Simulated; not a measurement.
BN (2 atoms in the cell), run with an electronic-structure code.

```
crystal:
  lattice:
    - [1.98227483, 0.00173674, -0.18454554]
    - [-0.98387288, 1.72087163, 0.18455779]
    - [-0.73930775, -0.72215021, 2.62366685]
  atoms:
    - { symbol: B, position: [0.9911375126, 0.9914531049, -0.0060240828] }
    - { symbol: "N", position: [0.6570114874, 0.3244308951, 0.9928290828] }
basis:
  ecutwfc: 420
kpoints:
  mp_grid: { grid: [12, 12, 12] }
hamiltonian:
  xc: lda
scf:
  occupations: { method: gaussian, width: 0.02 }
  max_iter: 80
output:
  forces: true
  eigenvalues: true
  stress: true
```

Command:
```bash
dft run input.yaml --threads 1 --pin off --max-ram 3072MiB --backend cpu --events-out ev --progress --plain --runs-dir out
```

What does the convergence history look like?

The run converged; it took 6 iterations. The residual falls at every step. The input holds a fault (a lattice far too small). The SCF closed all the same, which doesn't make the results meaningful for the real system.

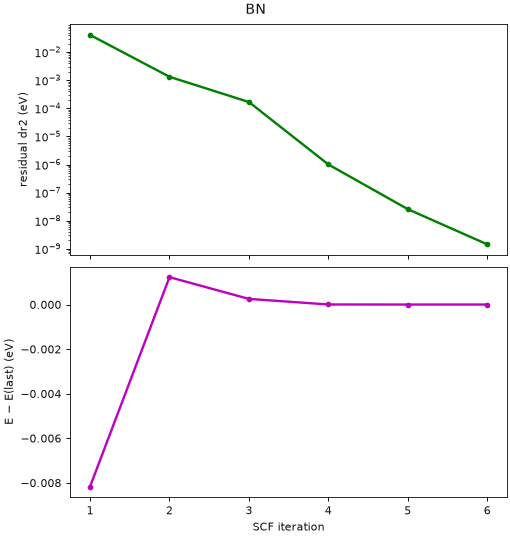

SCF iterations of a calculation: density residual dr2, Harris–Foulkes energy less its last value. The starting density is a sum of atomic densities corrected by a trained network.
